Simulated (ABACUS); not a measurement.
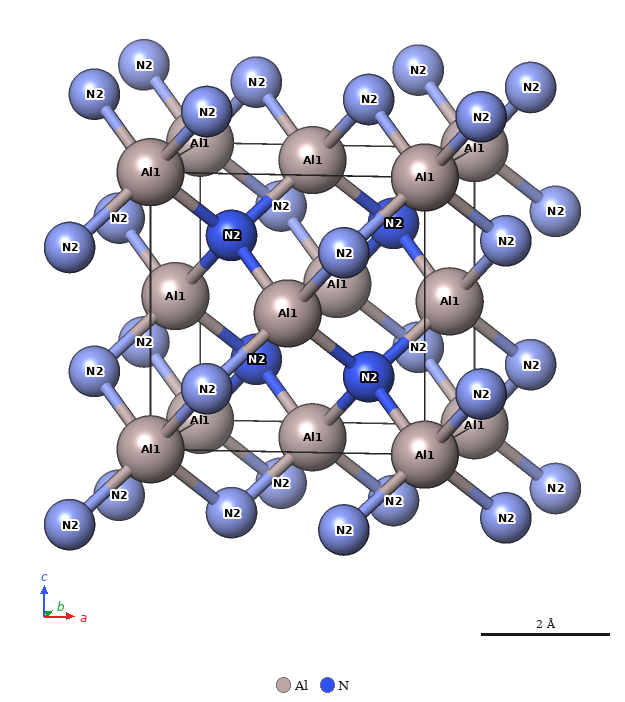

**Figure 1.** The structure as given in the input (ball-and-stick view of the cell 4 times as large as that of the calculation, set on its symmetry axes, seen slightly off an axis; neighbours outside the cell are drawn fainter; atoms are numbered from 1 in the order of the input). Near neighbours in the crystal (not all of them lie inside the picture): Al has 4 N at 1.89 Å; N has 4 Al at 1.89 Å.

## Electronic-structure run, with input and output: AlN

The run: band-structure run of AlN (F-43m, 2 atoms in the cell). Method and program: Kohn-Sham DFT of a periodic cell, LDA, PseudoDojo NC SR 0.4.1 LDA standard, no spin polarisation (ABACUS 3.10.1).

The structure derives from a Materials Project entry. It belongs to a series of runs on one base structure; here: bands on the converged density.

## Input file
```
INPUT_PARAMETERS
suffix              AlN
calculation         nscf
basis_type          pw
pseudo_dir          ./
symmetry            -1
dft_functional      pz
ecutwfc             84.0
pseudo_rcut         10
nspin               1
nbands              14
ks_solver           dav
smearing_method     fd
smearing_sigma      0.00367493
scf_thr             1e-08
scf_nmax            100
mixing_type         broyden
mixing_beta         0.7
init_chg            file
pw_diag_thr         1e-07
out_band            1
kpar                4
```

## File STRU
```
ATOMIC_SPECIES
Al 26.9815 Al.upf
N 14.0070 N.upf

LATTICE_CONSTANT
5.8366710593

LATTICE_VECTORS
0.0000000000 0.7071067812 0.7071067812
0.7071067812 0.0000000000 0.7071067812
0.7071067812 0.7071067812 0.0000000000

ATOMIC_POSITIONS
Cartesian

Al
0.0
1
0.0000000000 0.0000000000 0.0000000000 1 1 1

N
0.0
1
0.3535533906 0.3535533906 0.3535533906 1 1 1
```

## File KPT
```
K_POINTS
12
Line
0.00000000 0.00000000 0.00000000 10 // G
0.50000000 0.00000000 0.50000000 10 // X
0.50000000 0.25000000 0.75000000 10 // W
0.37500000 0.37500000 0.75000000 10 // K
0.00000000 0.00000000 0.00000000 10 // G
0.50000000 0.50000000 0.50000000 10 // L
0.62500000 0.25000000 0.62500000 10 // U
0.50000000 0.25000000 0.75000000 10 // W
0.50000000 0.50000000 0.50000000 10 // L
0.37500000 0.37500000 0.75000000 1 // K
0.62500000 0.25000000 0.62500000 10 // U
0.50000000 0.00000000 0.50000000 1 // X
```

Launch command:
```bash
OMP_NUM_THREADS=1 mpirun -np 4 abacus > log
```

## Log
```
ABACUS v3.10.1

               Atomic-orbital Based Ab-initio Computation at UStc

 ------------------------------------------------------------------------------------

 READING GENERAL INFORMATION
                           global_out_dir = OUT.AlN/
                           global_in_card = INPUT
                               pseudo_dir = ./
                              orbital_dir =
                                    DSIZE = 4
                                    GSIZE = 1

 READING UNITCELL INFORMATION
                                    ntype = 2
                  lattice constant (Bohr) = 5.83667
              lattice constant (Angstrom) = 3.08863

 READING ATOM TYPE 1
                               atom label = Al
                      L=0, number of zeta = 1
                      L=1, number of zeta = 1
                      L=2, number of zeta = 1
             number of atom for this type = 1

 READING ATOM TYPE 2
                               atom label = N
                      L=0, number of zeta = 1
                      L=1, number of zeta = 1
                      L=2, number of zeta = 1
             number of atom for this type = 1

                        TOTAL ATOM NUMBER = 2
CARTESIAN COORDINATES ( UNIT =       5.836671059300 Bohr ).
    atom                   x                   y                   z     mag                  vx                  vy                  vz
tauc_Al1            0.0000000000        0.0000000000        0.0000000000  0.0000        0.0000000000        0.0000000000        0.0000000000
tauc_N1            0.3535533906        0.3535533906        0.3535533906  0.0000        0.0000000000        0.0000000000        0.0000000000

                          Volume (Bohr^3) = 140.598
                             Volume (A^3) = 20.8345

 Lattice vectors: (Cartesian coordinate: in unit of a_0)
                   +0           +0.707107           +0.707107
            +0.707107                  +0           +0.707107
            +0.707107           +0.707107                  +0
 Reciprocal vectors: (Cartesian coordinate: in unit of 2 pi/a_0)
            -0.707107           +0.707107           +0.707107
            +0.707107           -0.707107           +0.707107
            +0.707107           +0.707107           -0.707107
 The esolver type has been set to : ksdft_pw

                PAO radial cut off (Bohr) = 10

 Read in pseudopotential file is Al.upf
                     pseudopotential type = NC
          exchange-correlation functional = SLAPWNOGXNOGC
                 nonlocal core correction = 1
                        valence electrons = 3
                                     lmax = 2
                           number of zeta = 2
                     number of projectors = 6
                           L of projector = 0
                           L of projector = 0
                           L of projector = 1
                           L of projector = 1
                           L of projector = 2
                           L of projector = 2
 XC functional updated to : pz
          exchange-correlation functional = PZ
                PAO radial cut off (Bohr) = 10

 Read in pseudopotential file is N.upf
                     pseudopotential type = NC
          exchange-correlation functional = SLAPWNOGXNOGC
                 nonlocal core correction = 1
                        valence electrons = 5
                                     lmax = 1
                           number of zeta = 2
                     number of projectors = 4
                           L of projector = 0
                           L of projector = 0
                           L of projector = 1
                           L of projector = 1
 XC functional updated to : pz
          exchange-correlation functional = PZ
     initial pseudo atomic orbital number = 8

 SETUP THE ELECTRONS NUMBER
            electron number of element Al = 3
      total electron number of element Al = 3
             electron number of element N = 5
       total electron number of element N = 5
            AUTOSET number of electrons:  = 8
                           occupied bands = 4
                                   NBANDS = 14
                                   NLOCAL = 18

 SETUP THE PLANE WAVE BASIS
 energy cutoff for charge/potential (unit:Ry) = 336
            fft grid for charge/potential = [ 36, 36, 36 ]
                        fft grid division = [ 1, 1, 1 ]
        big fft grid for charge/potential = [ 36, 36, 36 ]
                                     nbxx = 46656
                                     nrxx = 46656

 SETUP PLANE WAVES FOR CHARGE/POTENTIAL
                    number of plane waves = 14553
                         number of sticks = 793

 PARALLEL PW FOR CHARGE/POTENTIAL
     PROC   COLUMNS(POT)             PW
        1            793          14553
 --------------- sum -------------------
        1            793          14553
                            number of |g| = 195
                                  max |g| = 289.5
                                  min |g| = 0

----------- Double Check Mixing Parameters Begin ------------
mixing_type: broyden
mixing_beta: 0.7
mixing_gg0: 1
mixing_gg0_min: 0.1
mixing_ndim: 8
----------- Double Check Mixing Parameters End ------------

 SETUP K-POINTS
                                    nspin = 1
                                   nkstot = 102
K-POINTS DIRECT COORDINATES
 KPOINTS    DIRECT_X    DIRECT_Y    DIRECT_Z  WEIGHT
       1  0.00000000  0.00000000  0.00000000  1.0000
       2  0.05000000  0.00000000  0.05000000  1.0000
       3  0.10000000  0.00000000  0.10000000  1.0000
       4  0.15000000  0.00000000  0.15000000  1.0000
       5  0.20000000  0.00000000  0.20000000  1.0000
       6  0.25000000  0.00000000  0.25000000  1.0000
       7  0.30000000  0.00000000  0.30000000  1.0000
       8  0.35000000  0.00000000  0.35000000  1.0000
       9  0.40000000  0.00000000  0.40000000  1.0000
      10  0.45000000  0.00000000  0.45000000  1.0000
      11  0.50000000  0.00000000  0.50000000  1.0000
      12  0.50000000  0.02500000  0.52500000  1.0000
      13  0.50000000  0.05000000  0.55000000  1.0000
      14  0.50000000  0.07500000  0.57500000  1.0000
      15  0.50000000  0.10000000  0.60000000  1.0000
      16  0.50000000  0.12500000  0.62500000  1.0000
      17  0.50000000  0.15000000  0.65000000  1.0000
      18  0.50000000  0.17500000  0.67500000  1.0000
      19  0.50000000  0.20000000  0.70000000  1.0000
      20  0.50000000  0.22500000  0.72500000  1.0000
      21  0.50000000  0.25000000  0.75000000  1.0000
      22  0.48750000  0.26250000  0.75000000  1.0000
      23  0.47500000  0.27500000  0.75000000  1.0000
      24  0.46250000  0.28750000  0.75000000  1.0000
      25  0.45000000  0.30000000  0.75000000  1.0000
      26  0.43750000  0.31250000  0.75000000  1.0000
      27  0.42500000  0.32500000  0.75000000  1.0000
      28  0.41250000  0.33750000  0.75000000  1.0000
      29  0.40000000  0.35000000  0.75000000  1.0000
      30  0.38750000  0.36250000  0.75000000  1.0000
[... 72 further k points ...]

           k-point number in this process = 26
       minimum distributed K point number = 25

[... K-POINTS CARTESIAN COORDINATES: 26 rows ...]

[... K-POINTS DIRECT COORDINATES: 26 rows ...]

 SETUP PLANE WAVES FOR WAVE FUNCTIONS
     energy cutoff for wavefunc (unit:Ry) = 84
              fft grid for wave functions = [ 36, 36, 36 ]
                    number of plane waves = 2421
                         number of sticks = 241

 PARALLEL PW FOR WAVE FUNCTIONS
     PROC   COLUMNS(POT)             PW
        1            241           2421
 --------------- sum -------------------
        1            241           2421

 SETUP NONLOCAL PSEUDOPOTENTIALS IN PLANE WAVE BASIS
 Al non-local projectors:
 projector 1 L=0
 projector 2 L=0
 projector 3 L=1
 projector 4 L=1
 projector 5 L=2
 projector 6 L=2
 N non-local projectors:
 projector 1 L=0
 projector 2 L=0
 projector 3 L=1
 projector 4 L=1
      TOTAL NUMBER OF NONLOCAL PROJECTORS = 26

 Init Non-Local PseudoPotential table :
 Init Non-Local-Pseudopotential done.

                                     npwx = 1840

 Make real space PAO into reciprocal space.
       max mesh points in Pseudopotential = 1001
     dq(describe PAO in reciprocal space) = 0.01
                                    max q = 1104

 number of pseudo atomic orbitals for Al is 2
WARNING: norm of atomic wavefunction # 1 of atomic type Al is 0.99999, renormalized
WARNING: norm of atomic wavefunction # 2 of atomic type Al is 0.998923, renormalized

 number of pseudo atomic orbitals for N is 2
WARNING: norm of atomic wavefunction # 2 of atomic type N is 0.999999, renormalized

 -------------------------------------------
 NONSELF-CONSISTENT
 -------------------------------------------
                                 init_chg = file
 try to read charge from file
 Read in the charge density: OUT.AlN//AlN-CHARGE-DENSITY.restart

 PW ALGORITHM --------------- ION=   1  ELEC=   1--------------------------------
 k(1/102) Iter steps (avg)=11 threshold=1e-07
 k(2/102) Iter steps (avg)=11 threshold=1e-07
 k(3/102) Iter steps (avg)=11 threshold=1e-07
 k(4/102) Iter steps (avg)=12 threshold=1e-07
 k(5/102) Iter steps (avg)=12 threshold=1e-07
 k(6/102) Iter steps (avg)=12 threshold=1e-07
 k(7/102) Iter steps (avg)=13 threshold=1e-07
 k(8/102) Iter steps (avg)=17 threshold=1e-07
 k(9/102) Iter steps (avg)=29 threshold=1e-07
 k(10/102) Iter steps (avg)=16 threshold=1e-07
 k(11/102) Iter steps (avg)=15 threshold=1e-07
 k(12/102) Iter steps (avg)=15 threshold=1e-07
 k(13/102) Iter steps (avg)=15 threshold=1e-07
 k(14/102) Iter steps (avg)=22 threshold=1e-07
 k(15/102) Iter steps (avg)=26 threshold=1e-07
 k(16/102) Iter steps (avg)=17 threshold=1e-07
 k(17/102) Iter steps (avg)=16 threshold=1e-07
 k(18/102) Iter steps (avg)=17 threshold=1e-07
 k(19/102) Iter steps (avg)=18 threshold=1e-07
 k(20/102) Iter steps (avg)=17 threshold=1e-07
 k(21/102) Iter steps (avg)=17 threshold=1e-07
 k(22/102) Iter steps (avg)=17 threshold=1e-07
 k(23/102) Iter steps (avg)=17 threshold=1e-07
 k(24/102) Iter steps (avg)=16 threshold=1e-07
 k(25/102) Iter steps (avg)=16 threshold=1e-07
 k(26/102) Iter steps (avg)=16 threshold=1e-07
[... levels at 26 k points of this process ...]

 Density error is 0.00000000000
                          Error Threshold = 1.00000000000e-07
----------------------------------------------------------
     Energy           Rydberg                 eV
----------------------------------------------------------
 E_KohnSham     -25.7029370146       -349.7063987335
 E_KS(sigma->0) -25.7029370146       -349.7063987335
 E_Harris       -25.7029370146       -349.7063987335
 E_band         0.9413233474         12.8073611853
 E_one_elec     -0.9786144125        -13.3147321554
 E_Hartree      5.5669065538         75.7416493657
 E_xc           -8.4912699436        -115.5296544894
 E_Ewald        -21.7999592123       -296.6036614543
 E_entropy(-TS) -0.0000000000        -0.0000000000
 E_descf        0.0000000000         0.0000000000
 E_exx          0.0000000000         0.0000000000
 E_Fermi        0.6253111429         8.5077945664
----------------------------------------------------------

 charge density convergence is achieved
 final etot is -349.70639873 eV
 EFERMI = 8.5077945664 eV

 STATE ENERGY(eV) AND OCCUPATIONS    NSPIN == 1
 1/26 kpoint (Cartesian) = 0.0000 0.0000 0.0000 (1837 pws)
       1       -8.16692      0.0196078
       2        6.64643      0.0196078
       3        6.64643      0.0196078
       4        6.64643      0.0196078
       5        10.8867    4.26209e-23
       6        18.9989        0.00000
       7        18.9989        0.00000
       8        18.9989        0.00000
       9        24.2453        0.00000
      10        24.2453        0.00000
      11        25.5741        0.00000
      12        25.5741        0.00000
      13        25.5741        0.00000
      14        27.4937        0.00000

 2/26 kpoint (Cartesian) = 0.0000 0.070711 0.0000 (1836 pws)
       1       -8.11666      0.0196078
       2        6.41907      0.0196078
       3        6.59178      0.0196078
       4        6.59178      0.0196078
       5        11.1331    3.08814e-25
       6        18.8276        0.00000
       7        19.0709        0.00000
       8        19.0709        0.00000
       9        22.9807        0.00000
      10        24.3204        0.00000
      11        25.7301        0.00000
      12        25.7301        0.00000
      13        26.3933        0.00000
      14        28.0637        0.00000

 3/26 kpoint (Cartesian) = 0.0000 0.14142 0.0000 (1840 pws)
       1       -7.96772      0.0196078
       2        5.86533      0.0196078
       3        6.43734      0.0196078
       4        6.43734      0.0196078
       5        11.7190    2.51566e-30
       6        18.3794    3.53886e-88
       7        19.2778        0.00000
       8        19.2778        0.00000
       9        21.2108        0.00000
      10        24.5454        0.00000
      11        26.1944        0.00000
      12        26.1944        0.00000
      13        27.2429        0.00000
      14        29.2824        0.00000

 4/26 kpoint (Cartesian) = 0.0000 0.21213 0.0000 (1840 pws)
       1       -7.72580      0.0196078
       2        5.17695      0.0196078
       3        6.20807      0.0196078
       4        6.20807      0.0196078
       5        12.3599    6.82076e-36
       6        17.7971    4.04480e-83
       7        19.5957        0.00000
       8        19.5957        0.00000
       9        19.6148        0.00000
      10        24.9193        0.00000
      11        26.9534        0.00000
      12        26.9534        0.00000
      13        28.0984        0.00000
      14        30.4832        0.00000

 5/26 kpoint (Cartesian) = 0.0000 0.28284 0.0000 (1840 pws)
       1       -7.40132      0.0196078
       2        4.46231      0.0196078
       3        5.93634      0.0196078
       4        5.93634      0.0196078
       5        12.7390    3.47589e-39
       6        17.2351    3.07449e-78
       7        18.4484    8.89377e-89
       8        19.9949        0.00000
       9        19.9949        0.00000
      10        25.4404        0.00000
      11        27.9799        0.00000
      12        27.9799        0.00000
      13        28.9653        0.00000
      14        31.6032        0.00000

 6/26 kpoint (Cartesian) = 0.0000 0.35355 0.0000 (1828 pws)
       1       -7.01086      0.0196078
       2        3.77191      0.0196078
       3        5.65432      0.0196078
       4        5.65432      0.0196078
       5        12.5636    1.15992e-37
       6        16.7145    1.02330e-73
       7        18.0357    3.42229e-85
       8        20.4452        0.00000
       9        20.4452        0.00000
      10        26.1052        0.00000
      11        29.2269        0.00000
      12        29.2269        0.00000
      13        29.7338        0.00000
      14        32.6994        0.00000

[... levels at 20 further k points ...]

 --------------------------------------------
 !FINAL_ETOT_IS -349.7063987334827 eV
 --------------------------------------------

 Output bands in file: OUT.AlN/BANDS_1.dat
```

## Key numbers

- outcome: converged
- space group (tolerance 0.01 Å): F-43m (216)
- electrons treated: 8
- Fermi energy of the self-consistent step: 8.458 eV
- gap on the band path: 3.25 eV
- hardware: 4 threads of AMD EPYC (Zen 3), 16 GiB of memory available, shared host
- wall time: 5.8 s (CPU time 19 s)
- peak memory: 0.36 GiB
